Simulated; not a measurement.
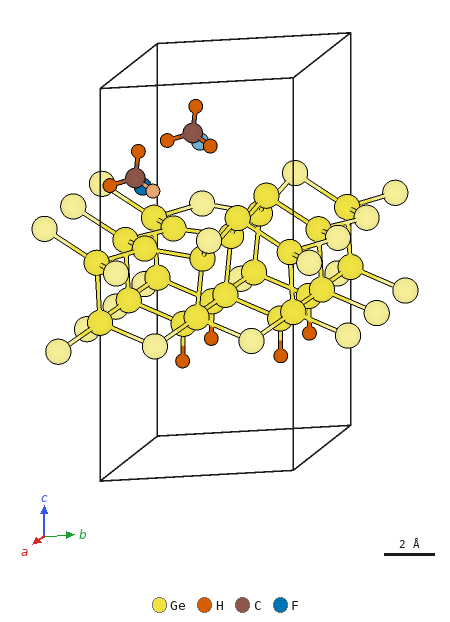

**Figure 1.** The structure as given in the input (ball-and-stick view of the cell of the calculation, with the vacuum cut short, seen slightly off an axis; neighbours outside the cell are drawn fainter).

**Single-point calculation, with input and output: Ge$_{16}$H$_{7}$CF (part 1 of 2)**

The run: single-point calculation of Ge$_{16}$H$_{7}$CF (slab, 25 atoms in the cell). Method and program: DFT PBE+D3(BJ), scalar-relativistic, plane waves, PAW, no spin polarisation.

The structure derives from an entry of the Crystallography Open Database. It belongs to a series of runs on one base structure; here: the whole at its places in the relaxed adsorbed structure.

## Log
```
Engine: dft, x86_64-unknown-linux-gnu
Pseudopotentials: kind: paw
Pseudopotential: Ge, paw, valence charge 14, recommended cutoff 420 eV (normal), Ge.paw
Pseudopotential: H, paw, valence charge 1, recommended cutoff 420 eV (normal), H.paw
Pseudopotential: C, paw, valence charge 4, recommended cutoff 420 eV (normal), C.paw
Pseudopotential: F, paw, valence charge 7, recommended cutoff 420 eV (normal), F.paw
Functional definition: PBE
  parameter kappa = 0.804
  parameter beta = 0.06672455060314922
  exchange = pbe_x(kappa = kappa, mu = beta*pi^2/3)
  correlation = pbe_c(beta = beta)
Crystal: 25 atoms, lattice volume = 1428.749 Å³
Basis set: ecut = 420 eV, 27991 PW (Γ), exchange–correlation on 108×108×360 points (8 copies of the dense FFT grid, shifted against one another)
Bands: 146, of which v1, the nominal top of the filled ones, is band 121 counted from 1 (120 counted from 0)
Symmetry: 1 space group operations
Space group: P1 (ITA 1), of the structure as read, at distance tolerance 1.1e-4 Å
k-points: 5 of 9 (time reversal used)
Non-local potential: Ge, projectors of the file, l = 0: 2, l = 1: 2, l = 2: 3, l = 3: 1
Non-local potential: H, projectors of the file, l = 0: 2, l = 1: 1
Non-local potential: C, projectors of the file, l = 0: 2, l = 1: 2, l = 2: 1
Non-local potential: F, projectors of the file, l = 0: 2, l = 1: 2, l = 2: 1
PAW form: soft (Blöchl's): semilocal exchange-correlation on the pseudo side does not see the compensation charge
PAW one-centre angular grid: Ge, 590 points (default); XC on 64 Gauss nodes
PAW one-centre angular grid: H, 110 points (default); XC on 64 Gauss nodes
PAW one-centre angular grid: C, 110 points (default); XC on 64 Gauss nodes
PAW one-centre angular grid: F, 110 points (default); XC on 64 Gauss nodes
Initial density: superposition of atomic densities (neutral atoms: chi_scale 0, normalization atom), corrected by the library's trained network
Initial wavefunctions: pseudopotential atomic-orbital guess
Functional: x = pbe(κ = 0.804, μ = 0.2195149727645171), c = pbe(β = 0.06672455060314922)
SCF iter   1: F=—  HF=-69889.463825 eV  |F-HF|=—  |Δ(HF+E_count)|=         —  Δρ=2.16e-3  dr2=2.54e-1  ethr=1.77e-3  p=0.093 e·Å  D=1.17e-2 V/Å  ΔV_dip=-0.30 eV  dr2_dipole=1.21e-4  V_vac-E_F(+/−)=4.32/4.62 eV  ⟨swp⟩=6.4  Hψ=3175  notcnv=0  defer=23
efield: sawtooth ramp at fractional position 0.9793 (placed from the atoms, in the widest stretch of the axis that holds none; the zero of the levels goes with the place), width 0.0400; the density the first Hamiltonian is built on has a dipole p = 0.093 e·Å; the dipole correction subtracts the counter field D = 1.17e-2 V/Å, which shifts the + side's vacuum level by -0.30 eV against the − side's; the planar-averaged density in the ramp window peaks in size at 1.6e-5 e/Å³
preconditioner: auto → LDOS  [insulator: Δε(μ)=0.112 eV  Ē_g=21.323 eV  σ=0.100 eV  W_gap=0.57  n_scr=214 (ndim 8)  ℏωp=15.3 eV  f_vac=0.660  D(μ)=2.56/eV (n_scr^D=4)  ε∞_Penn≈1.5  β→1.0]
SCF iter   2: F=—  HF=-69889.419710 eV  |F-HF|=—  |Δ(HF+E_count)|=   4.41e-2  Δρ=1.49e-3  dr2=4.87e-2  ethr=1.05e-4  p=0.218 e·Å  D=2.76e-2 V/Å  ΔV_dip=-0.70 eV  dr2_dipole=2.13e-5  V_vac-E_F(+/−)=3.74/4.44 eV  ⟨swp⟩=2.8  Hψ=1385  notcnv=0  defer=94
SCF iter   3: F=—  HF=-69889.410211 eV  |F-HF|=—  |Δ(HF+E_count)|=   9.50e-3  Δρ=9.92e-4  dr2=1.41e-2  ethr=2.01e-5  p=0.189 e·Å  D=2.39e-2 V/Å  ΔV_dip=-0.61 eV  dr2_dipole=3.11e-4  V_vac-E_F(+/−)=3.86/4.46 eV  ⟨swp⟩=3.0  Hψ=1252  notcnv=0  defer=94
SCF iter   4: F=—  HF=-69889.406713 eV  |F-HF|=—  |Δ(HF+E_count)|=   3.50e-3  Δρ=1.35e-4  dr2=5.31e-4  ethr=5.84e-6  p=0.198 e·Å  D=2.51e-2 V/Å  ΔV_dip=-0.64 eV  dr2_dipole=3.02e-8  V_vac-E_F(+/−)=3.84/4.47 eV  ⟨swp⟩=3.0  Hψ=1247  notcnv=0  defer=94
SCF iter   5: F=—  HF=-69889.406673 eV  |F-HF|=—  |Δ(HF+E_count)|=   4.08e-5  Δρ=6.46e-5  dr2=6.51e-5  ethr=2.19e-7  p=0.197 e·Å  D=2.49e-2 V/Å  ΔV_dip=-0.63 eV  dr2_dipole=3.39e-6  V_vac-E_F(+/−)=3.83/4.47 eV  ⟨swp⟩=2.2  Hψ=1243  notcnv=0  defer=94
SCF iter   6: F=—  HF=-69889.406508 eV  |F-HF|=—  |Δ(HF+E_count)|=   1.65e-4  Δρ=1.61e-5  dr2=6.78e-6  ethr=2.69e-8  p=0.198 e·Å  D=2.51e-2 V/Å  ΔV_dip=-0.64 eV  dr2_dipole=2.46e-8  V_vac-E_F(+/−)=3.83/4.47 eV  ⟨swp⟩=2.0  Hψ=1336  notcnv=0  defer=93
SCF iter   7: F=—  HF=-69889.406513 eV  |F-HF|=—  |Δ(HF+E_count)|=   5.33e-6  Δρ=5.28e-6  dr2=6.42e-7  ethr=2.80e-9  p=0.198 e·Å  D=2.51e-2 V/Å  ΔV_dip=-0.64 eV  dr2_dipole=7.07e-9  V_vac-E_F(+/−)=3.83/4.47 eV  ⟨swp⟩=2.8  Hψ=1347  notcnv=0  defer=93
SCF iter   8: F=—  HF=-69889.406514 eV  |F-HF|=—  |Δ(HF+E_count)|=   1.17e-6  Δρ=1.80e-6  dr2=1.31e-7  ethr=4.13e-11  p=0.198 e·Å  D=2.51e-2 V/Å  ΔV_dip=-0.64 eV  dr2_dipole=9.02e-11  V_vac-E_F(+/−)=3.83/4.47 eV  ⟨swp⟩=14.2  Hψ=3365  notcnv=0
SCF iter   9: F=-69889.406514 eV  HF=-69889.406514 eV  |F-HF|=4.43e-8  |Δ(HF+E_count)|=   1.22e-7  Δρ=6.87e-7  dr2=1.29e-8  ethr=4.13e-11  p=0.198 e·Å  D=2.51e-2 V/Å  ΔV_dip=-0.64 eV  dr2_dipole=4.72e-10  V_vac-E_F(+/−)=3.83/4.47 eV  ⟨swp⟩=7.4  Hψ=2480  notcnv=0
SCF 1 converged in 9 iterations: F = -69889.406514 eV  dr2 = 1.29e-8
  greatest PAW one-centre occupation: 0.998 electrons in one spin orbital (limit 2), on the Ge atom at site 13 (counted from 0), in its partial waves of l = 2
```

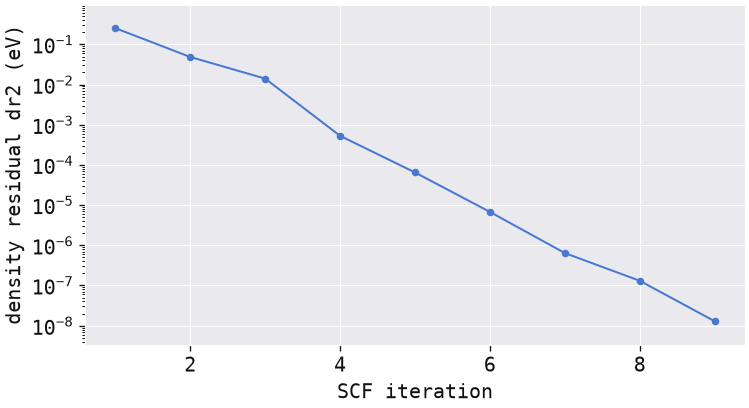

**Figure 2.** Convergence of the self-consistent field: density residual dr2 against the SCF iteration. The residual falls at every step.

```
SCF converged after 9 iterations
Free energy (F): -69889.406514 eV
Harris-Foulkes:  -69889.406514 eV  (|F-HF|=4.43e-8)
Internal energy: -69889.395103 eV  (E = F + TS)
E sigma→0 (E₀):  -69889.400809 eV
Entropy (-TS):   -0.011411 eV (-0.456 meV/atom)
Fermi energy:    -0.774449 eV
Dipole field:    D = 0.025065 V/Å  (p = 0.197905 e·Å, saw-weighted, corrected)
Work function:   Φ+ = 3.8323 eV   Φ− = 4.4688 eV
Levels:          The Fermi level and band energies are counted from a zero that moves with the ramp; work functions are not
--- Per-component energies (eV) ---
  E_band       = -4580.191637
  E_kinetic    = 2160.138933
  E_local      = -251512.742745  (includes V_loc(G=0)·N_el)
  E_nonlocal   = 6797.298688
  E_hartree    = 122149.023532
  E_xc         = -1391.334973
  E_vxc        = -1264.312328  (∫ρ·V_xc dr)
  E_paw        = -32610.284171  (= ΣΔE_a)
  E_vpaw       = -5064.143510  (= ΣTr[D̂ρ^β])
  E_aug_tail   = -0.002403  (compensation charges beyond the density's cutoff)
  E_efield     = 0.002480  (sawtooth field / dipole correction)
  E_vefield    = 5.510197  (∫n·V_field dr)
  E_ewald      = 84522.250563
  E_disp       = -3.745008  (pairwise vdW)
  E_smearing   = -0.011411  (= −TS)
  E_closure    = -0.000000  (closes the sum)
  Σ components = -69889.406514   (vs F -69889.406514, Δ=0.00e0)
--- Forces (eV/Å), atoms counted from 1 ---
  atom   1  Ge    -0.01218751     0.00006971     0.10488391
  atom   2  Ge    -0.00107913    -0.00948876     0.00754268
  atom   3  Ge     0.01126043    -0.00198208     0.10978274
  atom   4  Ge    -0.00049548    -0.01242549     0.05070427
  atom   5  Ge     0.00370281    -0.06294686    -0.04584168
  atom   6  Ge    -0.01378223     0.05385758    -0.06288630
  atom   7  Ge    -0.00342368    -0.03685666    -0.05280325
  atom   8  Ge     0.01167713     0.06294173    -0.11203699
  atom   9  Ge     0.00084990     0.00367566     0.00430709
  atom  10  Ge    -0.00327750     0.00346432     0.00011041
  atom  11  Ge    -0.00145803     0.00030112     0.00158862
  atom  12  Ge     0.00208857     0.00114015     0.00121253
  atom  13  Ge     0.00214169    -0.00270360     0.00050413
  atom  14  Ge     0.00094211    -0.00496439     0.00043981
  atom  15  Ge    -0.00064035     0.00380584    -0.00304267
  atom  16  Ge    -0.00172736     0.00000826    -0.00016728
  atom  17  H      0.00034864     0.00065242     0.00018008
  atom  18  H      0.00012268     0.00014614    -0.00001756
  atom  19  H     -0.00046795     0.00062034    -0.00039291
  atom  20  H      0.00000808    -0.00051402    -0.00003960
  atom  21  C      0.01264476    -0.00300108    -0.01685369
  atom  22  F      0.02550212    -0.00045210     0.00287280
  atom  23  H     -0.01669379    -0.02537784     0.00785952
  atom  24  H      0.00338340    -0.00300278    -0.00595139
  atom  25  H     -0.01943157     0.03302514     0.00797629
  max |Σ_I F_I| component: 6.84e-5 eV/Å
--- Band table (eV; the first three rows and the last of 5) ---
  k-point 0: bands = ["-27.1349", "-25.8484", "-25.7840", "-25.7718", "-25.6686", "-25.6406", "-25.6267", "-25.6039", "-25.5928", "-25.5127", "-25.4937", "-25.3383", "-25.3291", "-25.3243", "-25.3062", "-25.3005", "-25.2929", "-25.2825", "-25.2740", "-25.2727", "-25.2521", "-25.2516", "-25.2459", "-25.2380", "-25.2243", "-25.2213", "-25.2177", "-25.1989", "-25.1878", "-25.1762", "-25.1745", "-25.1596", "-25.1401", "-25.1374", "-25.1308", "-25.1295", "-25.1289", "-25.1156", "-25.1148", "-25.1125", "-25.1119", "-25.1033", "-25.0992", "-25.0949", "-25.0931", "-25.0919", "-25.0891", "-25.0786", "-25.0696", "-25.0667", "-25.0655", "-25.0570", "-25.0498", "-25.0492", "-25.0412", "-25.0405", "-25.0295", "-25.0186", "-25.0036", "-24.9975", "-24.9924", "-24.9681", "-24.9641", "-24.9565", "-24.9456", "-24.9433", "-24.9422", "-24.9259", "-24.9221", "-24.8991", "-24.8890", "-24.6699", "-24.6679", "-24.6629", "-24.6518", "-24.6266", "-24.6258", "-24.6135", "-24.6042", "-24.6007", "-24.5913", "-14.4577", "-12.7212", "-11.5807", "-10.8003", "-10.7477", "-10.7123", "-10.0946", "-9.9154", "-9.7729", "-9.3118", "-8.9661", "-8.8120", "-8.6779", "-8.5553", "-8.5141", "-7.9627", "-7.8597", "-7.6874", "-7.1249", "-5.6327", "-5.4830", "-4.8650", "-4.7047", "-4.6991", "-4.4656", "-3.4666", "-3.2419", "-3.2090", "-3.1736", "-3.1038", "-2.9813", "-2.2179", "-2.1906", "-2.1439", "-1.9856", "-1.5597", "-1.4817", "-1.3952", "-0.9654", "-0.8202", "-0.7183", "-0.6571", "0.0653", "0.1394", "0.3229", "0.6762", "0.6938", "0.9159", "0.9970", "1.1075", "1.8097", "1.8724", "1.8764", "2.6196", "2.6338", "2.7701", "3.0374", "3.1506", "3.2428", "3.3304", "3.4396", "3.4878", "3.5393", "3.7233", "3.9365"]
```

Timing: the PBE+D3(BJ) single point behind this (25 atoms in its input) took 10 s on 4 threads of AMD EPYC 9R45 (Zen 5), with a peak memory of 3.8 GiB. Launch command: `dft run input.yaml --threads 4 --pin off --max-ram 10240MiB --backend cpu --events-out ev --progress --plain --runs-dir out`. The host was shared, so the time is rough. The program was a development build.
